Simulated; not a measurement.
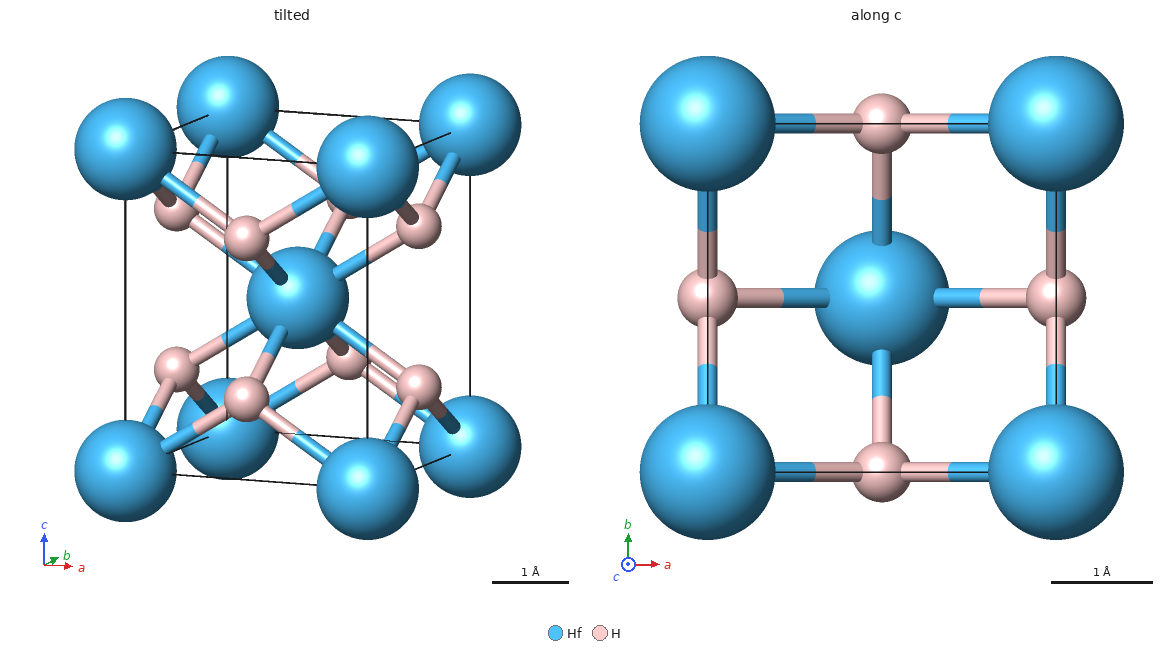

The figure gives a ball-and-stick picture of the atoms, viewed slightly off an axis and along the c axis. The frame is the conventional unit cell; atoms at its boundary are shown with their periodic copies. Cell: a = 3.46 Å, b = 3.46 Å, c = 4.31 Å, α = 90.00°, β = 90.00°, γ = 90.00°.

Starting structure: a structure as deposited in the Crystallography Open Database. Earlier steps of the study may have refined or changed the cell and positions. It went into a calculation with the program.

**Notes on the structure:**

Formula: HfH2. The lattice is body-centred tetragonal and the space group I4/mmm (No. 139). Cell content: 2 Hf, 4 H, that is 2 formula units. About every Hf there are eight H in a distorted cubic arrangement at about 2.0 Å. Around each H lie four Hf in a distorted tetrahedral arrangement at about 2.0 Å. Some metal-metal contacts may not be counted. The bonds build a three-dimensional framework.

The numbers come from DFT r2SCAN, scalar-relativistic, plane waves, PAW, using an energy cutoff of 500 eV, k-points about 0.16 Å⁻¹ apart, Gaussian smearing of 0.1 eV, no spin polarisation.

**Is the electronic structure metallic or gapped?**

No gap: in this calculation bands cross the Fermi level.

**What are the atomic charges by Bader's partition?**

Hf +1.60 e; H -0.80 e.

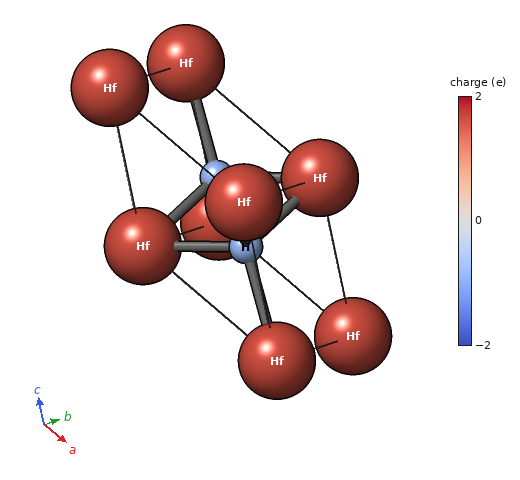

The atoms coloured by those charges. The run's cell of 3 atoms is drawn, so axes and origin can differ from the first picture.

**Does the calculation find this structure at rest?**

Yes. All forces vanish to within 0.01 eV/Å. The pressure is 0.0 GPa, close to zero.

Timing: a run of the r2SCAN single point behind this (3 atoms in its input) needed 48 s of wall time on one thread of Intel Xeon Platinum 8488C (Sapphire Rapids). The command was `dft run input.yaml --threads 1 --pin off --max-ram 2560MiB --backend cpu --events-out ev --progress --plain --runs-dir out`. The host was shared, and the program was a development build.
